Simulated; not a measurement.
# Calculations on BAsO$_{4}$

### Relaxation

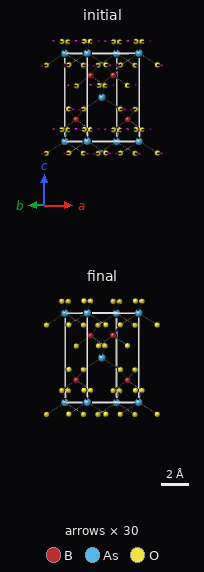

The structure of a crystal of BAsO4 (set up in I-4) before (top) and after (bottom) a relaxation, at one scale. The purple arrows give the displacements (the part carried along by the change of the cell is left out), 30 times their true length.

The picture is a ball-and-stick view of the conventional cell (2 times the calculation's cell), seen from a free direction. Lengths and directions refer to the drawn axes.

Case: volume × 0.91, shape and atoms relaxed.

Method: DFT LDA, scalar-relativistic, plane waves, PAW. Settings: plane-wave cutoff 420 eV; k-point mesh 8 × 8 × 8; occupations gaussian; smearing width 0.02 eV; no spin polarisation; cell relaxed at fixed volume; force threshold 0.01 eV/Å; at most 30 steps.

Describe what moved and what it gained.

After 5 accepted moves (7 points after the start) the energy has fallen by 32.3 meV per cell of the calculation. Largest force component: 0.51 eV/Å at the start, 0.0076 eV/Å at the end. Pressure: 11.02 GPa at the start and 5.75 GPa at the end. At 2 points the geometry stayed and the basis and grid were re-selected for the new cell (energy shift of 0.9 meV per cell of the calculation at most each time). The largest moves relative to the cell, 0.032 Å, are those of O atoms. B and As stay in place. The drawn cell changes at constant volume: a = b 4.261 → 4.233 Å (−0.7 %), c 6.656 → 6.747 Å (+1.4 %). Among the contacts that change: As–O 1.664 → 1.680 Å, B–O 1.438 → 1.451 Å. The space group stays I-4 (No. 82).

### Relaxation

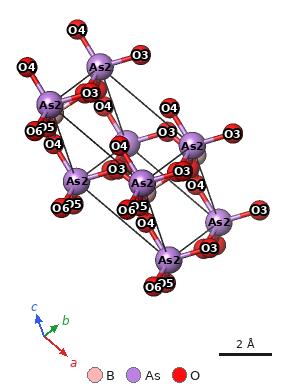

Starting structure of solid BAsO₄ (set up in I-4). Style: ball-and-stick. Shown: the cell of the calculation, slightly off an axis.

Case: volume × 1.06, shape and atoms relaxed.

Computed with DFT LDA, scalar-relativistic, plane waves, PAW.

Input file:
```yaml
crystal:
  lattice:
    - [-2.2713310861, 2.2713310861, 3.4112795912]
    - [2.2713310861, -2.2713310861, 3.4112795912]
    - [2.2713310861, 2.2713310861, -3.4112795912]
  atoms:
    - { symbol: B, position: [0.75, 0.25, 0.5] }
    - { symbol: As, position: [0.0, 0.0, 0.0] }
    - { symbol: O, position: [0.4091761616, 0.2889769205, 0.4326779348] }
    - { symbol: O, position: [0.7110230795, 0.1437010143, 0.1201992411] }
    - { symbol: O, position: [0.8562989857, 0.9764982268, 0.5673220652] }
    - { symbol: O, position: [0.0235017732, 0.5908238384, 0.8798007589] }
basis:
  ecutwfc: 420
kpoints:
  mp_grid: { grid: [8, 8, 8] }
hamiltonian:
  xc: lda
scf:
  occupations: { method: gaussian, width: 0.02 }
output:
  forces: true
  stress: true
  eigenvalues: true
relax:
  adjacent_minimum: "off"
  f_tol: 0.01
  max_steps: 30
  cell: { stress_tol: 0.1, fix: [volume] }
```

Run as
```bash
dft run input.yaml --threads 1 --pin off --max-ram 2560MiB --backend cpu --events-out ev --progress --plain --runs-dir out
```

### Predict the outcome.

The largest moves relative to the cell, 0.031 Å, are those of O3, O4, O5 and O6. O6 goes roughly along [−1 0 −1]. B and As stay in place. The drawn cell changes at constant volume: a = b = c 4.686 → 4.678 Å (−0.2 %), α 122.0° → 121.7°, β 122.0° → 121.7°, γ 86.6° → 87.0°. Among the contacts that change: As2–O3 1.703 → 1.688 Å, B1–O3 1.475 → 1.463 Å. The space group stays I-4 (No. 82). Over 4 accepted moves (6 points after the start) the energy falls by 3.9 meV per atom. Largest force component: 0.37 eV/Å at the start, 0.0013 eV/Å at the end. Pressure: −6.36 GPa at the start and −2.77 GPa at the end. The line search rejected the trial step at point 3 of the run, counted from 0. At 1 point the geometry stayed and the basis and grid were re-selected for the new cell (energy shift of less than 0.05 meV per atom at most each time).

History of the run:

```json
{"step": "0", "E − E(0), meV/atom": "0.00", "largest force component, eV/Å": "0.3720", "pressure, GPa": "-6.36", "note": ""}
{"step": "1", "E − E(0), meV/atom": "-2.40", "largest force component, eV/Å": "0.2288", "pressure, GPa": "-4.99", "note": ""}
{"step": "2", "E − E(0), meV/atom": "-3.78", "largest force component, eV/Å": "0.0724", "pressure, GPa": "-2.79", "note": ""}
{"step": "3", "E − E(0), meV/atom": "-3.73", "largest force component, eV/Å": "0.1091", "pressure, GPa": "-2.64", "note": "rejected"}
{"step": "4", "E − E(0), meV/atom": "-3.84", "largest force component, eV/Å": "0.0054", "pressure, GPa": "-2.76", "note": ""}
{"step": "5", "E − E(0), meV/atom": "-3.85", "largest force component, eV/Å": "0.0012", "pressure, GPa": "-2.77", "note": ""}
{"step": "6", "E − E(0), meV/atom": "-3.86", "largest force component, eV/Å": "0.0013", "pressure, GPa": "-2.77", "note": "same geometry, new basis"}
```

### A change

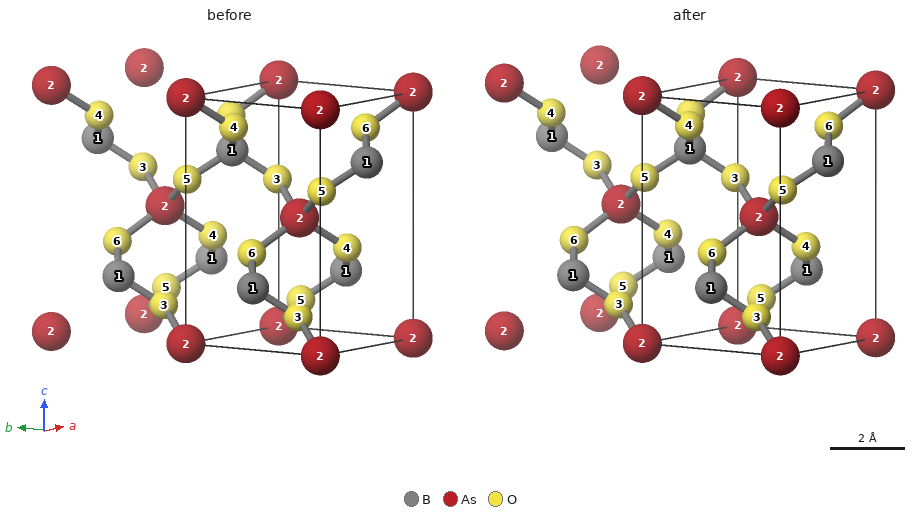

Left: a crystal of BAsO4 (set up in I-4). Right: the same structure after one change, at the same scale. The picture is a ball-and-stick view of the conventional cell (2 times the calculation's cell), repeated 1 × 2 × 1 with one cell outlined, seen from a free direction. Lengths and directions refer to the drawn axes.

Theory: DFT LDA, scalar-relativistic, plane waves, PAW. (plane-wave cutoff 420 eV; k-point mesh 8 × 8 × 8; occupations gaussian; smearing width 0.02 eV; no spin polarisation)

Question: Which change leads from the left to the right?

Answer: The volume is changed by +6.0 %. The cell's shape and the atoms are relaxed at that volume.

Question: And its effect?

Answer: The drawn cell changes as follows: a = b 4.439 → 4.555 Å (+2.6 %), c 6.742 → 6.786 Å (+0.7 %); the volume changes by +6.0 %. The largest moves relative to the cell, 0.063 Å, are those of O3, O4, O5 and O6. O4 goes roughly along +b. B and As stay in place. Among the bonded contacts that change: B–O 1.458 → 1.463 Å. The space group stays I-4 (No. 82). It costs 5.9 meV per atom. The pressure goes from 0.0 to −2.8 GPa.

Wall-clock times with 6 atoms in the input: LDA fixed-volume relaxation (2 runs), 1.9 min each on one thread of AMD EPYC 7R43 (Zen 3); LDA cell relaxation, 1.9 min on one thread of Arm Neoverse V1. Each time covers all that its run computed. The hosts were shared, so the times are rough. The program was a development build.
